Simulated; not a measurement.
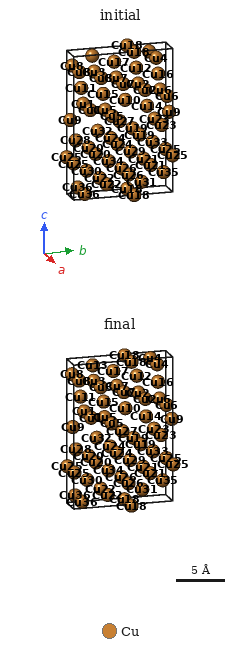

The structure of an interface cell of composition Cu before (top) and after (bottom) a relaxation, at one scale.

The picture is a spheres-only view of the cell of the calculation (origin shifted), seen slightly off an axis.

Case: symmetric tilt boundary Sigma 9 (4 1 1), mirror between planes, shift [0, 0.5].

Computed with an electronic-structure code, DFT PBE, scalar-relativistic, plane waves, PAW.

Input file:
```yaml
crystal:
  lattice:
    - [2.5666196354, 0.0, 0.0]
    - [0.0, 10.8892448935, 0.0]
    - [0.0, 0.0, 15.6997178123]
  atoms:
    - { symbol: Cu, position: [0.0, 0.5555555556, 0.0952554514] }
    - { symbol: Cu, position: [0.0, 0.1111111111, 0.2042433821] }
    - { symbol: Cu, position: [0.0, 0.6666666667, 0.3132313128] }
    - { symbol: Cu, position: [0.0, 0.2222222222, 0.4222192435] }
    - { symbol: Cu, position: [1.0, 0.7777777778, 0.0407614861] }
    - { symbol: Cu, position: [0.0, 0.3333333333, 0.1497494168] }
    - { symbol: Cu, position: [1.0, 0.8888888889, 0.2587373475] }
    - { symbol: Cu, position: [0.0, 0.4444444444, 0.3677252782] }
    - { symbol: Cu, position: [0.5, 0.3888888889, 0.0135145034] }
    - { symbol: Cu, position: [0.5, 0.9444444444, 0.1225024341] }
    - { symbol: Cu, position: [0.5, 0.5, 0.2314903648] }
    - { symbol: Cu, position: [0.5, 0.0555555556, 0.3404782955] }
    - { symbol: Cu, position: [0.5, 0.6111111111, 0.4494662262] }
    - { symbol: Cu, position: [0.5, 0.1666666667, 0.0680084688] }
    - { symbol: Cu, position: [0.5, 0.7222222222, 0.1769963995] }
    - { symbol: Cu, position: [0.5, 0.2777777778, 0.2859843302] }
    - { symbol: Cu, position: [0.5, 0.8333333333, 0.3949722609] }
    - { symbol: Cu, position: [0.0, 0.0, 0.4767132089] }
    - { symbol: Cu, position: [0.0, 0.0555555556, 0.8951902367] }
    - { symbol: Cu, position: [0.0, 0.6111111111, 0.786202306] }
    - { symbol: Cu, position: [0.0, 0.1666666667, 0.6772143753] }
    - { symbol: Cu, position: [0.0, 0.7222222222, 0.5682264446] }
    - { symbol: Cu, position: [1.0, 0.2777777778, 0.9496842021] }
    - { symbol: Cu, position: [0.0, 0.8333333333, 0.8406962714] }
    - { symbol: Cu, position: [1.0, 0.3888888889, 0.7317083407] }
    - { symbol: Cu, position: [0.0, 0.9444444444, 0.62272041] }
    - { symbol: Cu, position: [0.5, 0.8888888889, 0.9769311847] }
    - { symbol: Cu, position: [0.5, 0.4444444444, 0.867943254] }
    - { symbol: Cu, position: [0.5, 0.0, 0.7589553233] }
    - { symbol: Cu, position: [0.5, 0.5555555556, 0.6499673926] }
    - { symbol: Cu, position: [0.5, 0.1111111111, 0.5409794619] }
    - { symbol: Cu, position: [0.5, 0.6666666667, 0.9224372194] }
    - { symbol: Cu, position: [0.5, 0.2222222222, 0.8134492887] }
    - { symbol: Cu, position: [0.5, 0.7777777778, 0.704461358] }
    - { symbol: Cu, position: [0.5, 0.3333333333, 0.5954734273] }
    - { symbol: Cu, position: [0.0, 0.5, 0.5137324793] }
basis:
  ecutwfc: 420
kpoints:
  mp_grid: { grid: [14, 4, 3] }
hamiltonian:
  xc: pbe
scf:
  occupations: { method: gaussian, width: 0.1 }
output:
  forces: true
  stress: true
  eigenvalues: true
  populations: true
  write_density: true
  write_potential: true
  elf: true
  volumetric_format: npy
relax:
  adjacent_minimum: "off"
  f_tol: 0.02
  max_steps: 60
  cell: { fix: [a, b, alpha, beta, gamma], stress_tol: 0.1 }
```

Run as
```bash
dft run input.yaml --threads 4 --pin off --max-ram 11264MiB --backend cpu --events-out ev --progress --plain --runs-dir out
```

> What changed between the two?

The run was cut off at its time limit before it had confirmed the relaxation, so the last structure need not be the relaxed one. After 2 geometry steps the energy has fallen by 5.335 eV per cell of the calculation. The largest force component goes from 5.1 to 0.15 eV/Å. Pressure: 7.88 GPa at the start and 0.89 GPa at the end. The largest moves relative to the cell, 0.33 Å, are those of Cu9, Cu18, Cu27 and Cu36. Cu27 goes along [0 3 −1]. The volume changes by +0.4 %, with a unchanged at 2.567 Å, b unchanged at 10.889 Å, c 15.700 → 15.767 Å (+0.4 %). Some distances before and after: Cu13–Cu36 2.032 → 2.405 Å, Cu22–Cu36 2.567 → 2.870 Å, Cu13–Cu17 2.567 → 2.396 Å, Cu17–Cu18 2.567 → 2.411 Å. The run took 39 min on 4 threads of AMD EPYC 7R43 64-Core Processor (Zen 3), on a shared host, peak memory 7.6 GiB.
